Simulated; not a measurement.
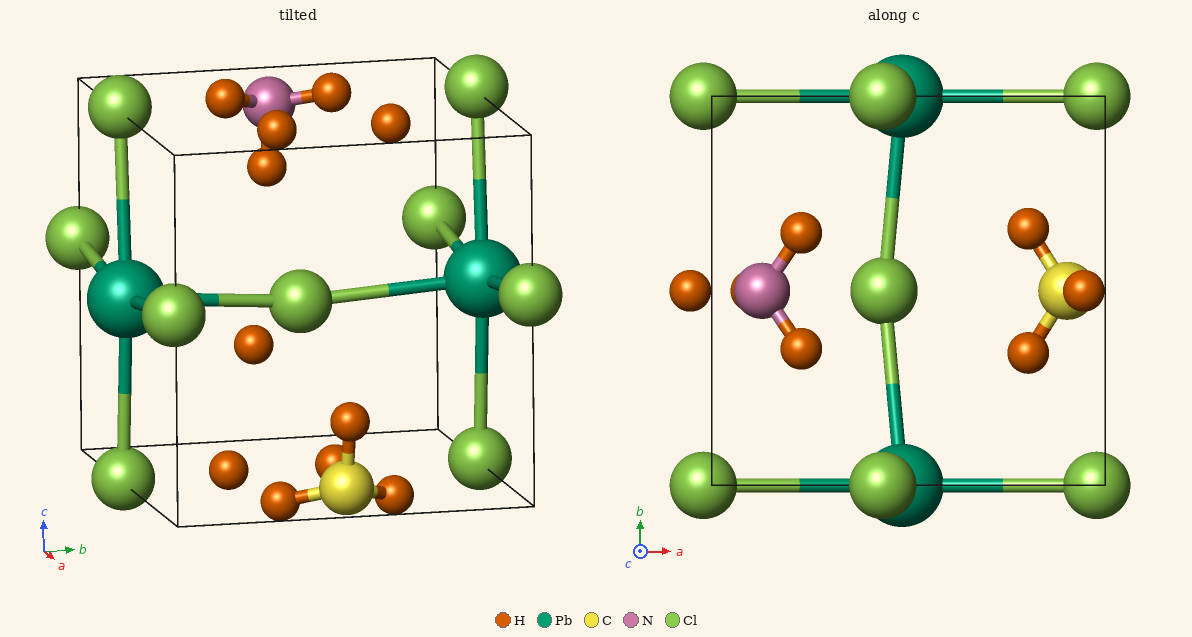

An orthographic ball-and-stick view of the structure, slightly off an axis and along the c axis. The conventional unit cell is drawn as a box.

H$_{6}$PbCNCl$_{3}$, space group Pm (No. 6), a = 5.674 Å, b = 5.609 Å, c = 5.740 Å, α = 90.00°, β = 92.00°, γ = 90.00°. Provenance: a structure listed in the Materials Project. Earlier steps of the study may have refined or changed the cell and positions. An electronic-structure calculation with the program was run on it.

This one geometry was computed with an electronic-structure code (DFT, plane waves, PAW) at five levels of theory: PBE, PBE with spin-orbit coupling, HSE06, r2SCAN and PBE0.

Question: How does the band gap change with the level of theory?

Answer: PBE with spin-orbit coupling: a gap of 1.32 eV, indirect; PBE: a gap of 2.48 eV, indirect; r2SCAN: a gap of 2.80 eV, indirect; HSE06: a gap of 3.15 eV, indirect; PBE0: a gap of 3.81 eV, indirect.

Question: Collect the results in a table.

Answer:
| level | cutoff (eV) | k-mesh of the run's cell | gap (eV) | pressure (GPa) |
| --- | --- | --- | --- | --- |
| PBE | 420 | 4×4×4 | 2.48 | 2.0 |
| PBE with spin-orbit coupling | 420 | 4×4×4 | 1.32 | 1.9 |
| HSE06 | 420 | 4×4×4 | 3.15 | 0.8 |
| r2SCAN | 500 | 4×4×4 | 2.80 | 0.6 |
| PBE0 | 420 | 4×4×4 | 3.81 | 0.8 |

Gaps are taken on the k-mesh, the band path or extra points of each run.

Timing: 5 timed runs behind this (inputs of 12 atoms) needed 23 s to 2 min of wall time each (median 38 s), on one NVIDIA H100 GPU, with 2 threads of AMD EPYC 7R13 (Zen 3). Of these: PBE band structure, 24 s; r2SCAN single point, 38 s; PBE0 single point, 1.7 min; HSE06 single point, 2 min. Each time covers all that its run computed. The hosts were shared, and the program was a development build.
